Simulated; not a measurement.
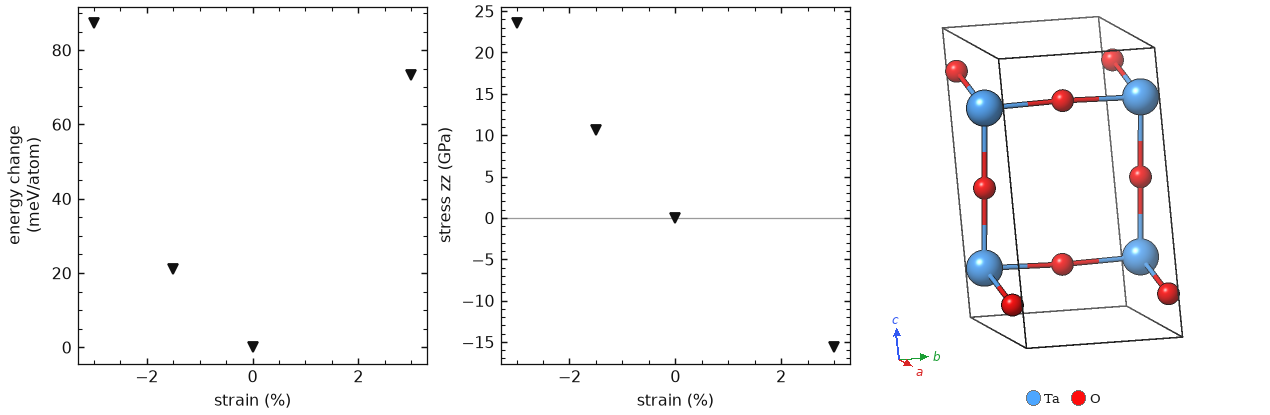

The plot gives the computed energy change and stress zz against strain for Ta₂O₅, space group P2/m (No. 10). The cell is drawn beside the plot.

Structure:
```yaml
crystal:
  lattice:
    - [3.83948, 0.00000, 0.00000]
    - [0.00000, 3.85982, 0.00000]
    - [-1.91098, 0.00000, 6.50385]
  atoms:
    - { symbol: Ta, position: [0.64637, 0.00000, 0.79215] }
    - { symbol: Ta, position: [0.35363, 0.00000, 0.20785] }
    - { symbol: O, position: [0.65055, 0.50000, 0.79907] }
    - { symbol: O, position: [0.34945, 0.50000, 0.20093] }
    - { symbol: O, position: [0.18550, 0.00000, 0.87029] }
    - { symbol: O, position: [0.81450, 0.00000, 0.12971] }
    - { symbol: O, position: [0.50000, 0.00000, 0.50000] }
```

Method: energy, stress and cell of a relaxed crystal along a series of strains, atoms and what the cell freedom names relaxed within the symmetry; stress is positive in compression; plane waves with PAW datasets, Γ-centred k mesh; energies extrapolated to zero smearing. Level: PBEsol, no spin polarisation.

wave cutoff 420 eV; k mesh 8×8×4; occupations Gaussian; smearing width 0.02 eV; strain kind isotropic; cell freedom cell held, all vectors scaled.

The point at strain 1.5 % is left out of the plot. What does the calculation give there?

```tsv
strain (%)	energy change (meV/atom)	stress zz (GPa)
1.5	19.18	-8.64
```

Wall time of the runs with 7 atoms in the input: PBEsol single point, 6 s; PBEsol relaxation (4 runs), 22 to 49 s each. They ran on 2 threads of Intel Xeon Platinum 8488C (Sapphire Rapids). Launch command: `dft run input.yaml --threads 2 --pin off --max-ram 5120MiB --backend cpu --events-out ev --progress --plain --runs-dir out`. This isn't a like-for-like benchmark. The hosts were shared, so the times are rough. The program was a development build.
